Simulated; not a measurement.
Input

```
crystal:
  lattice:
    - [3.0884249883, 0.0, 0.0]
    - [-1.5442124942, 2.6746544975, 0.0]
    - [0.0, 0.0, 5.3288116133]
  atoms:
    - { symbol: Hf, position: [0.6666666667, 0.3333333333, 0.75] }
    - { symbol: Hf, position: [0.3333333333, 0.6666666667, 0.25] }
    - { symbol: "N", position: [0.0, 0.0, 0.0] }
    - { symbol: "N", position: [0.0, 0.0, 0.5] }
basis:
  ecutwfc: 420
kpoints:
  mp_grid: { grid: [18, 18, 8] }
hamiltonian:
  xc: pbe
scf:
  occupations: { method: gaussian, width: 0.1 }
output:
  forces: true
  stress: true
  eigenvalues: true
  write_density: true
  write_potential: true
  elf: true
  volumetric_format: npy
relax:
  adjacent_minimum: "off"
  f_tol: 0.008
  max_steps: 50
  cell: { stress_tol: 0.08, p_target: 20.0 }
```

Launched as:

```sh
dft run input.yaml --threads 1 --pin off --max-ram 2560MiB --backend cpu --events-out ev --progress --plain --runs-dir out
```

Below, planes, directions and counts refer to the conventional cell (a = 3.09 Å, b = 3.09 Å, c = 5.33 Å, α = 90.00°, β = 90.00°, γ = 120.00°).

The fields are those of the relaxed geometry.

Space group P6₃/mmc; a structure from a database of computed crystals, not necessarily the ambient phase; computed pressure about 20 GPa in this cell.

Computed with DFT PBE, scalar-relativistic, plane waves, PAW.

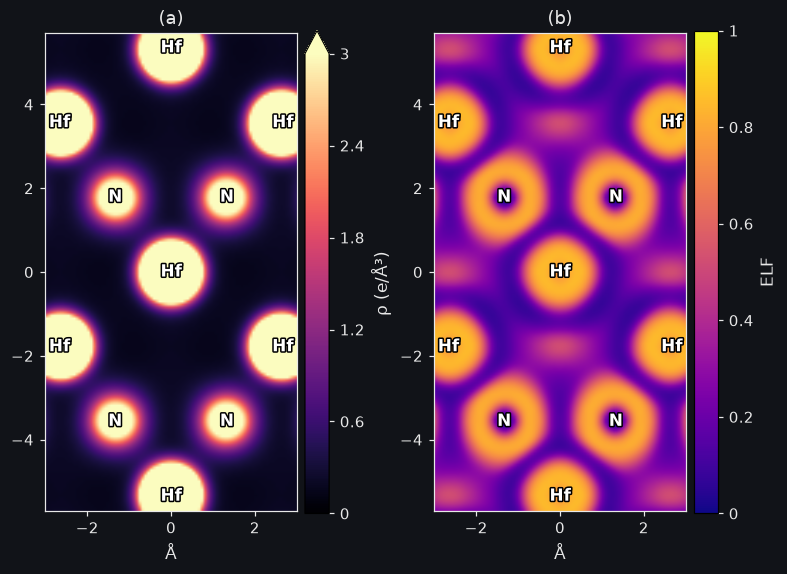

HfN. (a) valence charge density (pseudo); (b) ELF on the (110) plane of the conventional cell.

In a PAW calculation such maps are meaningful between the atoms, not at the nuclei.

> Describe what can be read from this map.

The section cuts through Hf and N sites.
Hf–N (2.23 Å): ρ at the midpoint is about 0.57 e/Å³; the ELF peaks at about 0.80 in the valence shell of N, 0.6 Å from its nucleus, and drops to about 0.15 between the two atoms: no shared electron pair shows on this line.
Hf–Hf (3.21 Å): ρ is about 0.18 e/Å³ halfway; the ELF is about 0.10 at the midpoint; no shared electron pair shows on this line.
Between the atoms the lowest density in this plane is 0.16 e/Å³.
The features right at Hf lie inside the PAW spheres, where the map follows smoothed inner orbitals and isn't to be read closely.

> Does the calculation give a band gap?

It has no gap at the Fermi level in this calculation.

Run time: the run behind this (4 atoms in its input) took 72 s of wall time on one thread of Arm Neoverse V2, with a peak memory of 0.51 GiB. The host was shared with other jobs. The program was a development build.
